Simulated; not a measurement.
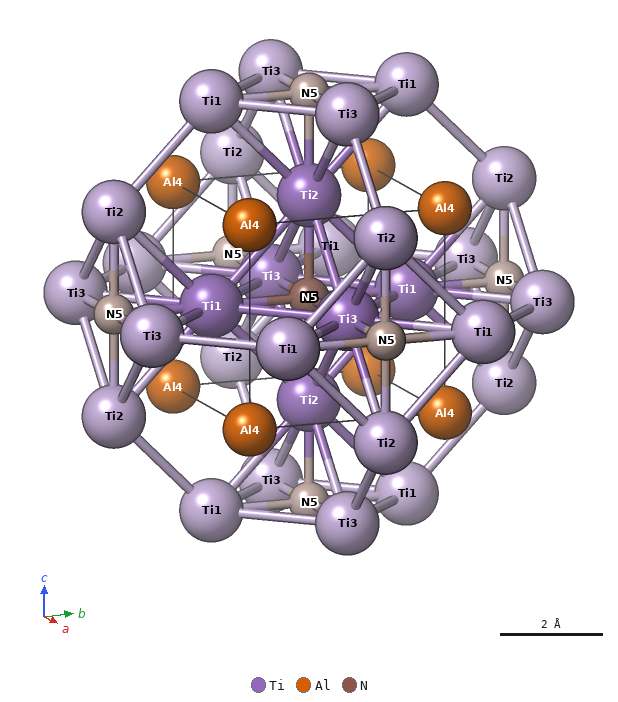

The input geometry (ball-and-stick view of the cell of the calculation, seen slightly off an axis; neighbours outside the cell are drawn fainter; atoms are numbered from 1 in the order of the input).

## Run report: Ti$_{3}$AlN, geometry relaxation (part 1 of 2)

The run: geometry relaxation of Ti$_{3}$AlN (Pm-3m, 5 atoms in the cell). Method and program: DFT PBE+D3(BJ), scalar-relativistic, plane waves, PAW, no spin polarisation.

The structure derives from a Materials Project entry. It belongs to a series of runs on one base structure; here: relaxed again under DFT PBE+D3(BJ), scalar-relativistic, plane waves, PAW. Figures and captions count atoms from 1; the log counts them from 0 in places.

Log
```
Engine: dft, x86_64-unknown-linux-gnu
Pseudopotentials: kind: paw
Pseudopotential: Ti, paw, valence charge 12, recommended cutoff 420 eV (normal), Ti.paw
Pseudopotential: Al, paw, valence charge 3, recommended cutoff 420 eV (normal), Al.paw
Pseudopotential: N, paw, valence charge 5, recommended cutoff 420 eV (normal), N.paw
Functional definition: PBE
  parameter kappa = 0.804
  parameter beta = 0.06672455060314922
  exchange = pbe_x(kappa = kappa, mu = beta*pi^2/3)
  correlation = pbe_c(beta = beta)
Crystal: 5 atoms, lattice volume = 70.275 Å³
Basis set: ecut = 420 eV, 1357 PW (Γ), exchange–correlation on 60×60×60 points (8 copies of the dense FFT grid, shifted against one another)
Bands: 27, of which v1, the nominal top of the filled ones, is band 22 counted from 1 (21 counted from 0)
Symmetry: 48 space group operations
Space group: Pm-3m (ITA 221), of the structure as read, at distance tolerance 4.1e-5 Å
k-points: 56 of 1000
Non-local potential: Ti, projectors of the file, l = 0: 3, l = 1: 2, l = 2: 3, l = 3: 1
Non-local potential: Al, projectors of the file, l = 0: 2, l = 1: 2, l = 2: 1
Non-local potential: N, projectors of the file, l = 0: 2, l = 1: 2, l = 2: 1
PAW form: soft (Blöchl's): semilocal exchange-correlation on the pseudo side does not see the compensation charge
PAW one-centre angular grid: Ti, 590 points (default); XC on 64 Gauss nodes
PAW one-centre angular grid: Al, 110 points (default); XC on 64 Gauss nodes
PAW one-centre angular grid: N, 110 points (default); XC on 64 Gauss nodes
Initial density: superposition of atomic densities (neutral atoms: chi_scale 0, normalization atom), corrected by the library's trained network
Initial wavefunctions: pseudopotential atomic-orbital guess
Functional: x = pbe(κ = 0.804, μ = 0.2195149727645171), c = pbe(β = 0.06672455060314922)
SCF iter   1: F=—  HF=-8427.676026 eV  |F-HF|=—  |Δ(HF+E_count)|=         —  Δρ=5.27e-3  dr2=1.27e-2  ethr=1.77e-3  ⟨swp⟩=4.7  Hψ=6349  notcnv=0
preconditioner: auto → Kerker (q_TF=auto, 2.523 Å⁻¹)  [metal: Δε(μ)=0.019 eV  Ē_g=5.465 eV  σ=0.100 eV  W_gap=0.11  n_scr=18 (ndim 8)  ℏωp=19.8 eV  f_vac=0.000  D(μ)=4.00/eV (n_scr^D=32)]
SCF iter   2: F=—  HF=-8427.671717 eV  |F-HF|=—  |Δ(HF+E_count)|=   4.31e-3  Δρ=2.18e-3  dr2=2.38e-3  ethr=2.90e-5  ⟨swp⟩=2.4  Hψ=2527  notcnv=0
SCF iter   3: F=—  HF=-8427.671048 eV  |F-HF|=—  |Δ(HF+E_count)|=   6.69e-4  Δρ=5.67e-4  dr2=2.42e-4  ethr=5.40e-6  ⟨swp⟩=2.5  Hψ=2730  notcnv=0
SCF iter   4: F=—  HF=-8427.671003 eV  |F-HF|=—  |Δ(HF+E_count)|=   4.45e-5  Δρ=1.93e-4  dr2=3.39e-5  ethr=5.50e-7  ⟨swp⟩=2.1  Hψ=1891  notcnv=0
SCF iter   5: F=—  HF=-8427.670829 eV  |F-HF|=—  |Δ(HF+E_count)|=   1.74e-4  Δρ=3.78e-5  dr2=8.83e-7  ethr=7.71e-8  ⟨swp⟩=2.0  Hψ=2008  notcnv=0
SCF iter   6: F=—  HF=-8427.670829 eV  |F-HF|=—  |Δ(HF+E_count)|=   8.02e-8  Δρ=1.42e-5  dr2=1.11e-7  ethr=2.27e-10  ⟨swp⟩=6.2  Hψ=6053  notcnv=0
SCF iter   7: F=-8427.670829 eV  HF=-8427.670829 eV  |F-HF|=1.40e-9  |Δ(HF+E_count)|=   2.90e-8  Δρ=3.22e-6  dr2=5.71e-9  ethr=2.27e-10  ⟨swp⟩=4.7  Hψ=5154  notcnv=0
SCF 1 converged in 7 iterations: F = -8427.670829 eV  dr2 = 5.71e-9
  greatest PAW one-centre occupation: 0.999 electrons in one spin orbital (limit 2), on the Ti atom at site 2 (counted from 0), in its partial waves of l = 0
relax step   1: F+E_penalty+E_count = -8427.67082896 eV  Δ(F+E_penalty+E_count) = +0.000e0 eV  max|allowed force component| = 1.683e-28 eV/Å  Δτ_max = 0.0000 Å  P = -5.755 GPa  Ω = 70.275 Å³  (7 SCF iters, dr2 threshold 1.00e-7 eV, accepted)
Crystal: 5 atoms, lattice volume = 67.577 Å³
Initial density: handed on by an earlier stage of this run
Initial wavefunctions: those handed on with the density
iter 1 solved again at ethr=4.29e-5 eV; its pass at ethr=3.10e-3 eV (dr2=1.89e-2 eV) is discarded
SCF iter   1: F=—  HF=-8427.722454 eV  |F-HF|=—  |Δ(HF+E_count)|=         —  Δρ=4.80e-3  dr2=1.97e-2  ethr=4.29e-5  ⟨swp⟩=1.0  Hψ=8608  notcnv=0
preconditioner: auto → Kerker (q_TF=auto, 2.540 Å⁻¹)  [metal: Δε(μ)=0.009 eV  Ē_g=5.649 eV  σ=0.100 eV  W_gap=0.05  n_scr=18 (ndim 8)  ℏωp=20.2 eV  f_vac=0.000  D(μ)=3.86/eV (n_scr^D=32)]
SCF iter   2: F=—  HF=-8427.718491 eV  |F-HF|=—  |Δ(HF+E_count)|=   3.96e-3  Δρ=1.02e-3  dr2=1.38e-3  ethr=4.29e-5  ⟨swp⟩=2.0  Hψ=1865  notcnv=0
SCF iter   3: F=—  HF=-8427.718271 eV  |F-HF|=—  |Δ(HF+E_count)|=   2.20e-4  Δρ=4.75e-4  dr2=2.70e-4  ethr=3.13e-6  ⟨swp⟩=2.0  Hψ=1821  notcnv=0
SCF iter   4: F=—  HF=-8427.718091 eV  |F-HF|=—  |Δ(HF+E_count)|=   1.80e-4  Δρ=1.07e-4  dr2=1.62e-5  ethr=6.14e-7  ⟨swp⟩=2.0  Hψ=1948  notcnv=0
SCF iter   5: F=—  HF=-8427.718086 eV  |F-HF|=—  |Δ(HF+E_count)|=   5.19e-6  Δρ=3.95e-5  dr2=7.53e-7  ethr=3.69e-8  ⟨swp⟩=2.0  Hψ=1986  notcnv=0
SCF iter   6: F=-8427.718086 eV  HF=-8427.718086 eV  |F-HF|=3.24e-9  |Δ(HF+E_count)|=   9.25e-8  Δρ=4.81e-6  dr2=1.29e-8  ethr=1.14e-9  ⟨swp⟩=5.6  Hψ=6017  notcnv=0
SCF 2 converged in 6 iterations: F = -8427.718086 eV  dr2 = 1.29e-8
relax step   2: F+E_penalty+E_count = -8427.71808558 eV  Δ(F+E_penalty+E_count) = -4.726e-2 eV  max|allowed force component| = 6.469e-30 eV/Å  Δτ_max = 0.0000 Å  P = +0.671 GPa  Ω = 67.577 Å³  energy of the carried Pulay correction = +2.631e-3 eV  (6 SCF iters, dr2 threshold 5.00e-7 eV, accepted)
Crystal: 5 atoms, lattice volume = 67.848 Å³
iter 1 solved again at ethr=5.20e-7 eV; its pass at ethr=3.10e-3 eV (dr2=2.29e-4 eV) is discarded
SCF iter   1: F=—  HF=-8427.718511 eV  |F-HF|=—  |Δ(HF+E_count)|=         —  Δρ=5.10e-4  dr2=2.22e-4  ethr=5.20e-7  ⟨swp⟩=2.7  Hψ=8551  notcnv=0
preconditioner: auto → Kerker (q_TF=auto, 2.538 Å⁻¹)  [metal: Δε(μ)=0.024 eV  Ē_g=5.587 eV  σ=0.100 eV  W_gap=0.13  n_scr=18 (ndim 8)  ℏωp=20.2 eV  f_vac=0.000  D(μ)=3.92/eV (n_scr^D=32)]
SCF iter   2: F=—  HF=-8427.718355 eV  |F-HF|=—  |Δ(HF+E_count)|=   1.56e-4  Δρ=1.13e-4  dr2=1.67e-5  ethr=5.06e-7  ⟨swp⟩=2.0  Hψ=1844  notcnv=0
SCF iter   3: F=—  HF=-8427.718352 eV  |F-HF|=—  |Δ(HF+E_count)|=   2.84e-6  Δρ=4.97e-5  dr2=2.94e-6  ethr=3.80e-8  ⟨swp⟩=2.0  Hψ=1831  notcnv=0
iter 4 did not close the SCF: its close was put off for the readings that it lacked (scf_convergence_deferred on its scf_iter line)
SCF iter   4: F=-8427.718351 eV  HF=-8427.718351 eV  |F-HF|=2.41e-7  |Δ(HF+E_count)|=   8.13e-7  Δρ=1.47e-5  dr2=2.83e-7  ethr=6.68e-9  ⟨swp⟩=2.0  Hψ=1943  notcnv=0
iter 5 did not close the SCF: its close was put off for the readings that it lacked (scf_convergence_deferred on its scf_iter line)
SCF iter   5: F=-8427.718351 eV  HF=-8427.718351 eV  |F-HF|=3.55e-9  |Δ(HF+E_count)|=   9.21e-8  Δρ=4.35e-6  dr2=1.01e-8  ethr=6.42e-10  ⟨swp⟩=2.0  Hψ=1980  notcnv=0
SCF iter   6: F=-8427.718351 eV  HF=-8427.718351 eV  |F-HF|=1.47e-10  |Δ(HF+E_count)|=  5.40e-10  Δρ=7.60e-7  dr2=2.97e-10  ethr=2.29e-11  ⟨swp⟩=1.1  Hψ=4612  notcnv=0
SCF 3 converged in 6 iterations: F = -8427.718351 eV  dr2 = 2.97e-10
relax step   3: F+E_penalty+E_count = -8427.71835112 eV  Δ(F+E_penalty+E_count) = -2.655e-4 eV  max|allowed force component| = 1.456e-29 eV/Å  Δτ_max = 0.0000 Å  P = -0.037 GPa  Ω = 67.848 Å³  energy of the carried Pulay correction = +2.362e-3 eV  (6 SCF iters, dr2 threshold 5.00e-7 eV, accepted)
Initial wavefunctions: pseudopotential atomic-orbital guess (no wavefunctions were taken with the density)
iter 1 solved again at ethr=2.46e-8 eV; its pass at ethr=3.10e-3 eV (dr2=1.08e-5 eV) is discarded
SCF iter   1: F=—  HF=-8427.716416 eV  |F-HF|=—  |Δ(HF+E_count)|=         —  Δρ=9.77e-5  dr2=9.45e-7  ethr=2.46e-8  ⟨swp⟩=3.4  Hψ=10137  notcnv=0
preconditioner: auto → Kerker (q_TF=auto, 2.538 Å⁻¹)  [metal: Δε(μ)=0.024 eV  Ē_g=5.592 eV  σ=0.100 eV  W_gap=0.13  n_scr=18 (ndim 8)  ℏωp=20.2 eV  f_vac=0.000  D(μ)=3.91/eV (n_scr^D=32)]
SCF iter   2: F=—  HF=-8427.716312 eV  |F-HF|=—  |Δ(HF+E_count)|=   1.04e-4  Δρ=5.25e-5  dr2=2.32e-7  ethr=2.15e-9  ⟨swp⟩=2.0  Hψ=2760  notcnv=0
SCF iter   3: F=—  HF=-8427.716313 eV  |F-HF|=—  |Δ(HF+E_count)|=   6.38e-7  Δρ=1.03e-5  dr2=1.15e-8  ethr=5.27e-10  ⟨swp⟩=2.0  Hψ=2013  notcnv=0
SCF iter   4: F=—  HF=-8427.716313 eV  |F-HF|=—  |Δ(HF+E_count)|=   2.30e-8  Δρ=9.64e-7  dr2=1.38e-10  ethr=2.62e-11  ⟨swp⟩=2.9  Hψ=2875  notcnv=0
iter 5 did not close the SCF: its close was put off for the readings that it lacked (scf_convergence_deferred on its scf_iter line)
SCF iter   5: F=-8427.716313 eV  HF=-8427.716313 eV  |F-HF|=1.82e-12  |Δ(HF+E_count)|=  1.75e-10  Δρ=2.73e-7  dr2=3.17e-11  ethr=1.00e-12  ⟨swp⟩=2.0  Hψ=1735  notcnv=0
SCF iter   6: F=-8427.716313 eV  HF=-8427.716313 eV  |F-HF|=1.82e-12  |Δ(HF+E_count)|=  9.09e-12  Δρ=5.43e-8  dr2=1.93e-12  ethr=1.00e-12  ⟨swp⟩=2.9  Hψ=4695  notcnv=0
SCF 4 converged in 6 iterations: F = -8427.716313 eV  dr2 = 1.93e-12
relax step   4: F+E_penalty+E_count = -8427.71631269 eV  Δ(F+E_penalty+E_count) = +2.038e-3 eV  max|allowed force component| = 1.347e-29 eV/Å  Δτ_max = 0.0000 Å  P = -0.077 GPa  Ω = 67.848 Å³  stress off target by 7.73e-2 GPa  SCF on the basis re-selected at this cell (its energy is not comparable with the rows above)  (6 SCF iters)
basis re-selected at this cell: Δ(F+E_penalty+E_count) = +2.038e-3 eV, ΔP = -0.040 GPa vs the last step (what re-selecting the basis moved, of the pressure what is left beyond the Pulay correction that the steps carried, after the strain that the cell walked since its last selection, with what the two solves' SCF thresholds leave and, on support functions, any second-order correction that the steps lacked; it is no measure of the basis error at this ecutwfc). This SCF's stress stands 7.73e-2 GPa from its target on what of the cell is left free (relax.cell.stress_tol is 5.00e-2 GPa) and its largest allowed force component is 1.35e-29 eV/Å (relax.f_tol is 5.00e-3 eV/Å): not within both, so this SCF does not close the relaxation
Crystal: 5 atoms, lattice volume = 67.819 Å³
iter 1 solved again at ethr=7.42e-9 eV; its pass at ethr=3.10e-3 eV (dr2=3.26e-6 eV) is discarded
SCF iter   1: F=—  HF=-8427.716458 eV  |F-HF|=—  |Δ(HF+E_count)|=         —  Δρ=5.97e-5  dr2=3.13e-6  ethr=7.42e-9  ⟨swp⟩=2.9  Hψ=8542  notcnv=0
preconditioner: auto → Kerker (q_TF=auto, 2.538 Å⁻¹)  [metal: Δε(μ)=0.024 eV  Ē_g=5.594 eV  σ=0.100 eV  W_gap=0.13  n_scr=18 (ndim 8)  ℏωp=20.2 eV  f_vac=0.000  D(μ)=3.91/eV (n_scr^D=32)]
SCF iter   2: F=—  HF=-8427.716349 eV  |F-HF|=—  |Δ(HF+E_count)|=   1.08e-4  Δρ=1.12e-5  dr2=1.46e-7  ethr=7.11e-9  ⟨swp⟩=2.0  Hψ=2526  notcnv=0
SCF iter   3: F=—  HF=-8427.716349 eV  |F-HF|=—  |Δ(HF+E_count)|=   1.61e-8  Δρ=5.60e-6  dr2=3.67e-8  ethr=3.31e-10  ⟨swp⟩=2.0  Hψ=1706  notcnv=0
iter 4 did not close the SCF: its close was put off for the readings that it lacked (scf_convergence_deferred on its scf_iter line)
SCF iter   4: F=-8427.716349 eV  HF=-8427.716349 eV  |F-HF|=1.57e-9  |Δ(HF+E_count)|=   9.24e-9  Δρ=1.20e-6  dr2=2.05e-9  ethr=8.34e-11  ⟨swp⟩=2.0  Hψ=1948  notcnv=0
iter 5 did not close the SCF: its close was put off for the readings that it lacked (scf_convergence_deferred on its scf_iter line)
SCF iter   5: F=-8427.716349 eV  HF=-8427.716349 eV  |F-HF|=4.55e-11  |Δ(HF+E_count)|=  6.53e-10  Δρ=4.20e-7  dr2=9.07e-11  ethr=4.65e-12  ⟨swp⟩=2.0  Hψ=1981  notcnv=0
SCF iter   6: F=-8427.716349 eV  HF=-8427.716349 eV  |F-HF|=0.00e0  |Δ(HF+E_count)|=  1.46e-11  Δρ=1.06e-7  dr2=4.65e-12  ethr=1.00e-12  ⟨swp⟩=1.1  Hψ=3648  notcnv=0
SCF 5 converged in 6 iterations: F = -8427.716349 eV  dr2 = 4.65e-12
  greatest PAW one-centre occupation: 0.999 electrons in one spin orbital (limit 2), on the Ti atom at site 1 (counted from 0), in its partial waves of l = 0
relax step   5: F+E_penalty+E_count = -8427.71634941 eV  Δ(F+E_penalty+E_count) = -3.673e-5 eV  max|allowed force component| = 5.273e-30 eV/Å  Δτ_max = 0.0000 Å  P = -0.001 GPa  Ω = 67.819 Å³  energy of the carried Pulay correction = +2.949e-5 eV  (6 SCF iters, dr2 threshold 1.49e-8 eV, accepted)
iter 1 solved again at ethr=2.12e-8 eV; its pass at ethr=3.10e-3 eV (dr2=9.32e-6 eV) is discarded
SCF iter   1: F=—  HF=-8427.716409 eV  |F-HF|=—  |Δ(HF+E_count)|=         —  Δρ=1.04e-5  dr2=3.05e-8  ethr=2.12e-8  ⟨swp⟩=3.4  Hψ=10144  notcnv=0
preconditioner: auto → Kerker (q_TF=auto, 2.538 Å⁻¹)  [metal: Δε(μ)=0.024 eV  Ē_g=5.593 eV  σ=0.100 eV  W_gap=0.13  n_scr=18 (ndim 8)  ℏωp=20.2 eV  f_vac=0.000  D(μ)=3.91/eV (n_scr^D=32)]
SCF iter   2: F=—  HF=-8427.716301 eV  |F-HF|=—  |Δ(HF+E_count)|=   1.08e-4  Δρ=5.58e-6  dr2=9.78e-9  ethr=6.94e-11  ⟨swp⟩=3.0  Hψ=3102  notcnv=0
SCF iter   3: F=—  HF=-8427.716301 eV  |F-HF|=—  |Δ(HF+E_count)|=  9.68e-10  Δρ=3.70e-6  dr2=3.33e-9  ethr=2.22e-11  ⟨swp⟩=2.0  Hψ=1680  notcnv=0
SCF iter   4: F=—  HF=-8427.716301 eV  |F-HF|=—  |Δ(HF+E_count)|=   1.44e-9  Δρ=1.68e-6  dr2=6.00e-10  ethr=7.56e-12  ⟨swp⟩=2.0  Hψ=1779  notcnv=0
SCF iter   5: F=—  HF=-8427.716301 eV  |F-HF|=—  |Δ(HF+E_count)|=  4.07e-10  Δρ=6.37e-7  dr2=1.13e-10  ethr=1.36e-12  ⟨swp⟩=2.0  Hψ=1776  notcnv=0
SCF iter   6: F=—  HF=-8427.716301 eV  |F-HF|=—  |Δ(HF+E_count)|=  2.00e-11  Δρ=4.59e-7  dr2=6.30e-11  ethr=1.00e-12  ⟨swp⟩=3.1  Hψ=4258  notcnv=0
SCF iter   7: F=-8427.716301 eV  HF=-8427.716301 eV  |F-HF|=1.82e-12  |Δ(HF+E_count)|=  1.46e-11  Δρ=2.68e-7  dr2=2.21e-11  ethr=1.00e-12  ⟨swp⟩=3.1  Hψ=4221  notcnv=0
SCF 6 converged in 7 iterations: F = -8427.716301 eV  dr2 = 2.21e-11
relax step   6: F+E_penalty+E_count = -8427.71630084 eV  Δ(F+E_penalty+E_count) = +4.858e-5 eV  max|allowed force component| = 1.435e-29 eV/Å  Δτ_max = 0.0000 Å  P = -0.001 GPa  Ω = 67.819 Å³  stress off target by 7.15e-4 GPa  SCF on the basis re-selected at this cell (its energy is not comparable with the rows above)  (7 SCF iters)
```

Timing: the PBE+D3(BJ) cell relaxation behind this (5 atoms in its input) took 21 s on one thread of Intel Xeon 6975P-C (Granite Rapids), with a peak memory of 0.45 GiB. Launch command: `dft run input.yaml --threads 1 --pin off --max-ram 2560MiB --backend cpu --events-out ev --progress --plain --runs-dir out`. The host was shared, so the time is rough. The program was a development build.
